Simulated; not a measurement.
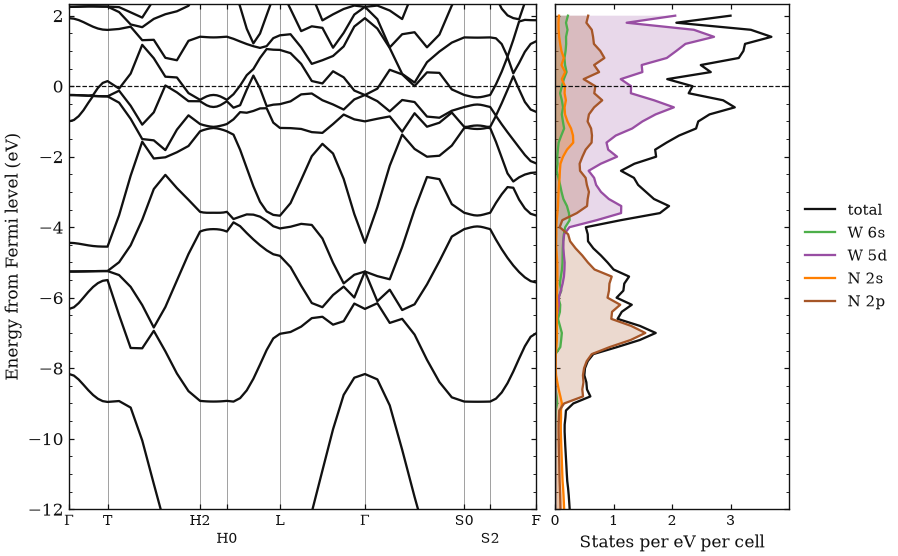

Band structure and density of states of WN2, space group R-3m, 3 atoms in the cell. DFT, PBE, all-electron LAPW, scalar-relativistic, no spin polarisation, 16×16×16 k mesh. Energies are counted from the Fermi level. The path runs straight from each named point to the next. The partial curves are projected on atomic shells.

A metal: 2 bands cross the Fermi level along this path. The last band that the electron count would fill rises to 0.30 eV above the Fermi level between H0 and L, leaving holes there, and the next band dips to 0.39 eV below it at H2, holding electrons: an overlap of 0.69 eV. Bands cross the Fermi level on Γ–T, T–H2, H0–L, L–Γ, Γ–S0 and S2–F, and not on H2–H0 and S0–S2. At L the nearest levels lie 0.51 eV below and 1.03 eV above the Fermi level.

The atoms aren't at rest in this cell (largest force 0.5 eV/Å), so the relaxed material can differ. The cell is at −19 GPa in this functional. Spin-orbit coupling is left out, which matters for W.

Timing: the run behind this (3 atoms in its input) took 4.6 min (wall time) on one thread (processor not recorded). The command was `dft run input.yaml --threads 1 --pin off --max-ram 3072MiB --backend cpu --events-out ev --progress --plain --runs-dir out`. The program was a development build.
